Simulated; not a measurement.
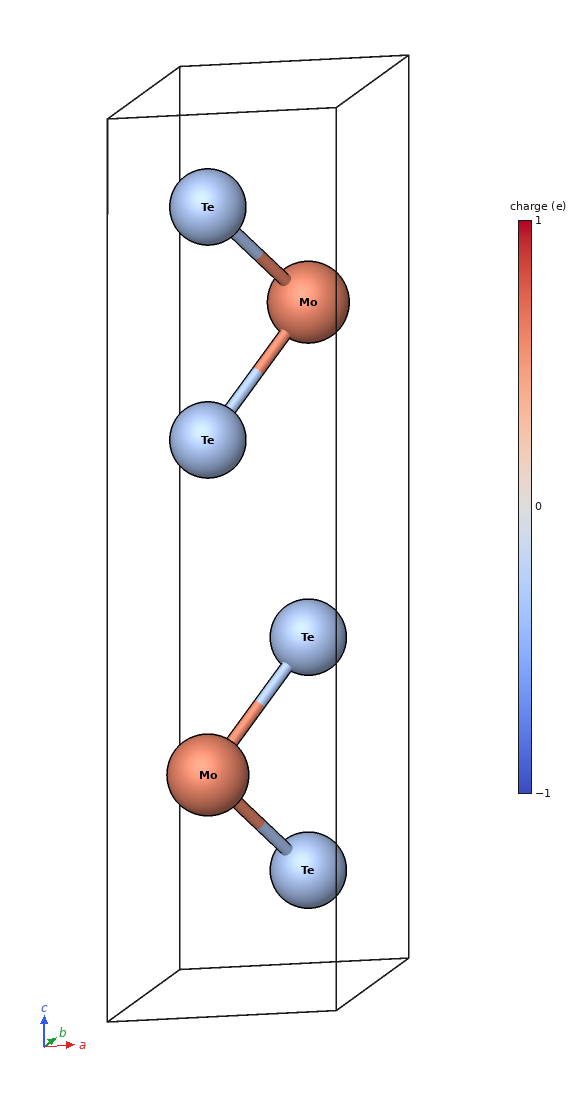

A ball-and-stick rendering, viewed slightly off an axis. The parallelepiped is the simulation cell. The atoms of this Te$_{2}$Mo cell are coloured by their Bader charge.

Setup: DFT, PAW plane waves, PBE; a plane-wave cutoff of 420 eV, a 12×12×2 k-point grid, Fermi-Dirac smearing of 0.1 eV, no spin polarisation.

What do the colours say about charge transfer?

Most positive: Mo; most negative: Te. Charges: about Te -0.3 e; Mo +0.6 e.

Note that this is a structure as deposited in the Crystallography Open Database, scaled to 97.2 % of the listed volume, and that it hasn't been relaxed. A calculation with the program used it as input.

At this level of theory the cell isn't at rest (compressed, at 6 GPa), so its distances can differ from those at equilibrium, the more so the softer the solid.

Timing: the run behind this (6 atoms in its input) took 76 s (wall time) on one thread of Arm Neoverse V1, with a peak memory of 0.62 GiB. The host was shared, so the time is rough. The program was a development build.
